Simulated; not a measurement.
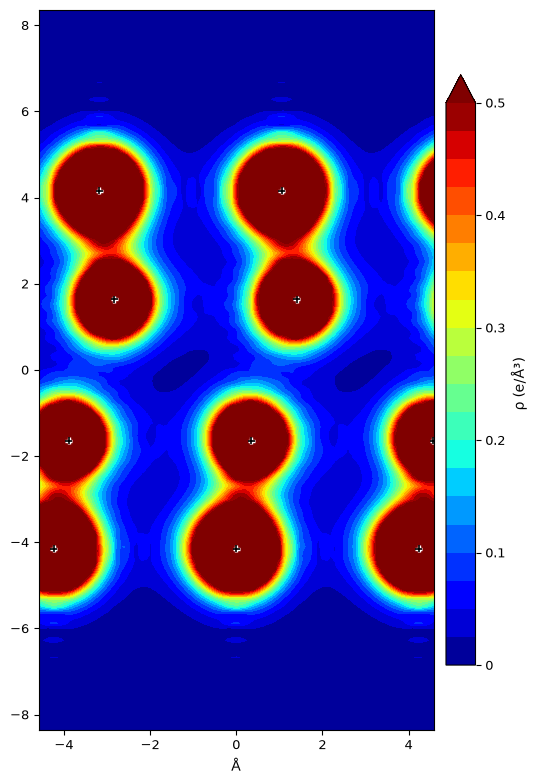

The valence charge density (pseudo) on a plane through atoms (crosses mark nuclei in the plane).

Computed with DFT PBE+D3(BJ), scalar-relativistic, plane waves, PAW.

Candidates:
A. GeSe (slab), a = 3.96 Å, b = 4.23 Å, c = 22.70 Å, α = 90.00°, β = 90.00°, γ = 90.00°. PAW files of the earlier set (soft_1).
B. C, a = 2.46 Å, b = 4.27 Å, c = 6.81 Å, α = 90.00°, β = 90.00°, γ = 90.00°. Space group Fmmm; PAW files of the earlier set (soft_1).

Q: Which candidate gave the map?

A: Candidate A: GeSe on the (100) plane of the calculation cell, a cut from vacuum to vacuum, which holds Se and Ge. Ge–Se (2.54 Å): ρ is about 0.49 e/Å³ halfway, with its minimum of 0.44 e/Å³ about 1.1 Å from Ge.

Wall times: PBE+D3(BJ) single point (8 atoms), 38 s on 2 threads; PBE+D3(BJ) cell relaxation (2 atoms), 45 s on one thread. They ran on AMD EPYC 7R43 (Zen 3). This isn't a like-for-like benchmark. The hosts were shared, and the program was a development build.
